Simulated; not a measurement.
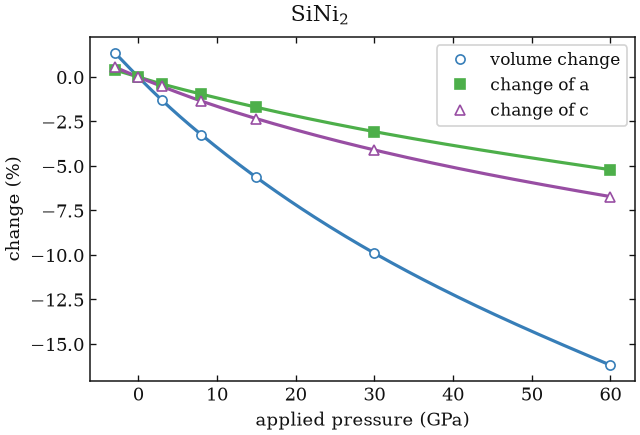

Plotted: volume change, change of a and change of c against applied pressure for SiNi₂, space group P6_3/mmc (No. 194).

The given structure:
```
Si Ni
1.0
     3.86850    0.00000    0.00000
    -1.93420    3.35020    0.00000
     0.00000    0.00000    4.91700
Si Ni
2 4
Direct
  0.33333 0.66667 0.75000
  0.66667 0.33333 0.25000
  0.00000 0.00000 0.00000
  0.00000 0.00000 0.50000
  0.33333 0.66667 0.25000
  0.66667 0.33333 0.75000
```

Computed with an electronic-structure code: volume, enthalpy and cell of a crystal along a series of hydrostatic pressures at zero temperature, keeping its symmetry; changes are against the given cell; the k mesh follows the cell and the gap; plane waves with PAW datasets, Γ-centred k mesh. Level: PBEsol, no spin polarisation.

| setting | value |
| --- | --- |
| wave cutoff | 420 eV |
| occupations | Gaussian |
| k mesh at zero pressure | 12×12×8 |
| smearing width at zero pressure | 0.1 eV |

The change of b equals the change of a.

> What does the volume change do across the range?

It falls from 1.37 % at applied pressure −3 GPa to −16.19 % at 60 GPa.

> How does the change of a vary with applied pressure?

It falls from 0.40 % at applied pressure −3 GPa to −5.21 % at 60 GPa.

> Read off the course of the change of c.

It falls from 0.56 % at applied pressure −3 GPa to −6.72 % at 60 GPa.

> Is there a gap?

No, the levels on the k mesh show a metal at every point.

Keep in mind: no spin polarisation, a magnetic state may lie lower.

Time and hardware: 7 timed runs behind this (inputs of 6 atoms) needed 50 to 70 s of wall time each (median 52 s), on one thread of Arm Neoverse V2. For example: PBEsol cell relaxation, 70 s. Launch command: `dft run input.yaml --threads 1 --pin off --max-ram 2560MiB --backend cpu --events-out ev --progress --plain --runs-dir out`. The hosts were shared, and the program was a development build.
